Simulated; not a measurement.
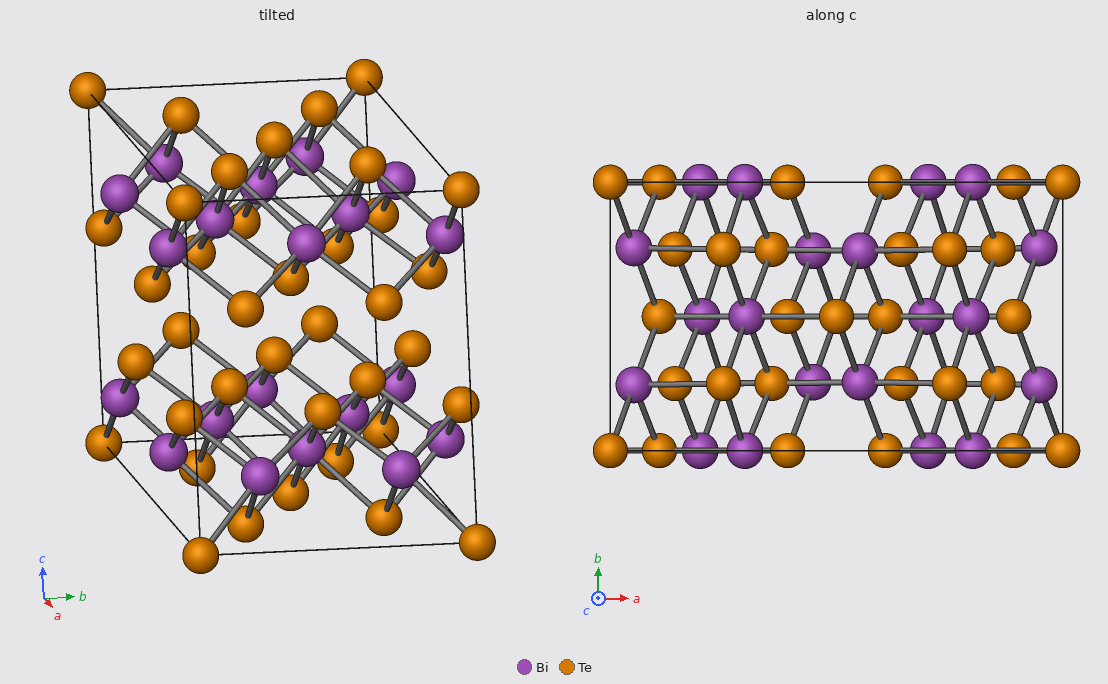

View slightly off an axis and along the c axis, drawn as a ball-and-stick model. One conventional unit cell is outlined, and atoms on its boundary appear in each equivalent place.

Cell dimensions are a = 15.305 Å, b = 8.836 Å, c = 11.051 Å, α = 90.00°, β = 103.35°, γ = 90.00°.

The composition is Bi8Te11.

Question: State the lattice type.

Answer: Base-centred monoclinic.

Question: In how many dimensions do the bonds extend?

Answer: The contacts within bonding distance build Bi8Te11 layers parallel to (001).

Origin of the cell: a structure listed in the Materials Project, repeated into a supercell with a point defect put in. The atoms were relaxed in a fixed cell with DFT, PBE, plane-wave PAW, scalar-relativistic.

The run behind this (19 atoms in its input) needed 2.6 min of wall time on 4 threads of Arm Neoverse V1. The host was shared with other jobs. The program was a development build.
